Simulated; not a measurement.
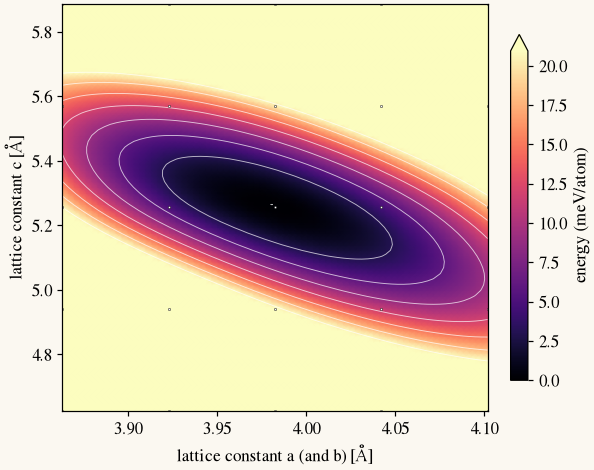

ZnSe (P4/nmm, No. 129; 4 atoms in the cell). The energy is mapped over the lattice constants a and c of the conventional cell. First axis: lattice constant a (and b). Second axis: lattice constant c. Nothing is relaxed (fractional coordinates fixed). The grid has 5 × 5 points. Energies are in meV/atom, from the lowest grid point. Method: DFT LDA, scalar-relativistic, plane waves, PAW. Settings: cutoff 520 eV, k-mesh 8×8×6 in the order of the run's cell vectors, gaussian smearing 0.05 eV, no spin polarisation.

In the figure: a smooth colour map with a few white contour lines, dots at the grid points, one colour for all values above the top of the scale. Between grid points the surface is interpolated.

Question: Estimate the position of the minimum and the force constants in these coordinates.

Answer: The interpolated minimum is at lattice constant a (and b) ≈ 3.982 Å, lattice constant c ≈ 5.256 Å. The curvatures there are about 11 eV/Å² and 1.7 eV/Å², with a cross term of about 3 eV/Å² (per cell of 4 atoms). Round the minimum the valley is strongly tilted: raising lattice constant a (and b) shifts the best value of lattice constant c downwards (coupling k₁₂/√(k₁₁k₂₂) about 0.7).

PAW datasets: the set soft_1.

Cost: the run behind this (4 atoms in its input) took 13 min of wall time on one thread of Arm Neoverse N1. The command was `dft run input.yaml --threads 1 --pin off --max-ram 2048MiB --backend cpu --events-out ev --progress --plain --runs-dir out`. The host was shared, so the time is rough. The program was a development build.
